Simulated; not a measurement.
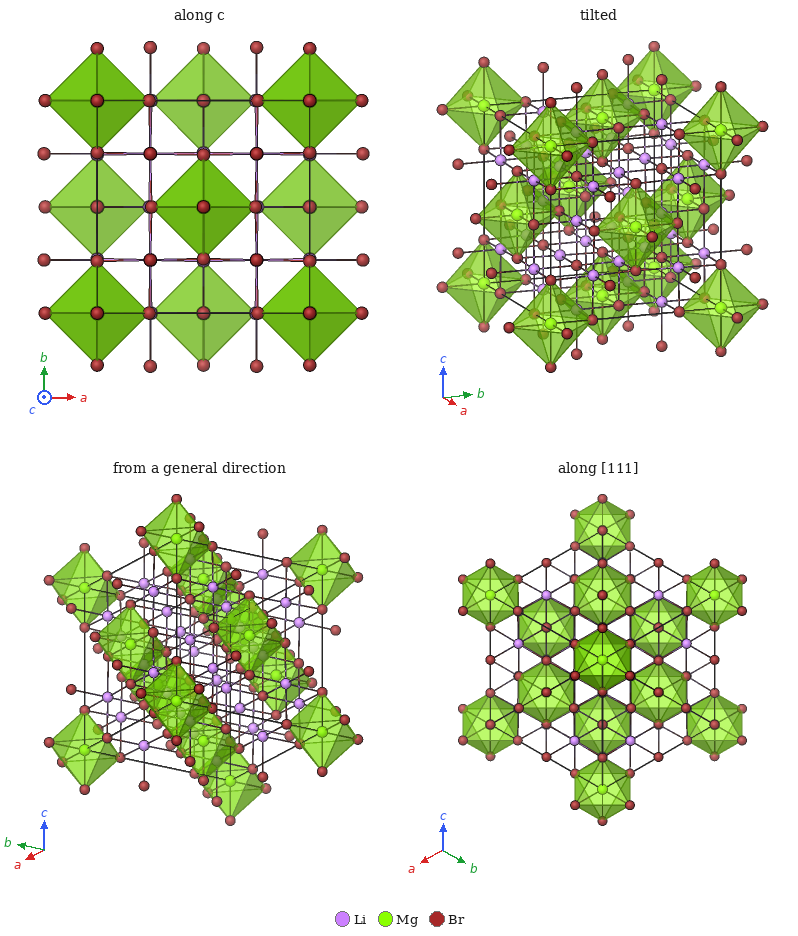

A polyhedral picture of a crystal structure, seen along the c axis, slightly off an axis, from a general direction and along [111]. Atoms at the boundary of the conventional unit cell (the box) are drawn once for each face, edge or corner they touch. Some atoms of the next cells are drawn as well.

The cell is given by a = 10.92 Å, b = 10.92 Å, c = 10.92 Å, α = 90.00°, β = 90.00°, γ = 90.00°.

The composition is Li$_{6}$MgBr$_{8}$.

Q: Which Bravais lattice does it have?

A: Face-centred cubic.

Q: What is the coordination of Mg?

A: Each Mg has six Br in an octahedral arrangement at about 2.7 Å.

Q: Is the bonded network molecular, chain-like, layered or three-dimensional?

A: With all bonds counted the structure is a three-dimensional framework. Leaving out the bonds to Li, what remains is separate MgBr6 groups.

The cell started as a structure listed in the Materials Project. Earlier steps of the study may have refined or changed the cell and positions. An electronic-structure calculation with the program was run on it.

Run time: the run behind this (15 atoms in its input) took 13 s (wall time) on one thread of Intel Xeon Platinum 8488C (Sapphire Rapids). Launch command: `dft run input.yaml --threads 1 --pin off --max-ram 2560MiB --backend cpu --events-out ev --progress --plain --runs-dir out`. The host was shared, so the time is rough. The program was a development build.
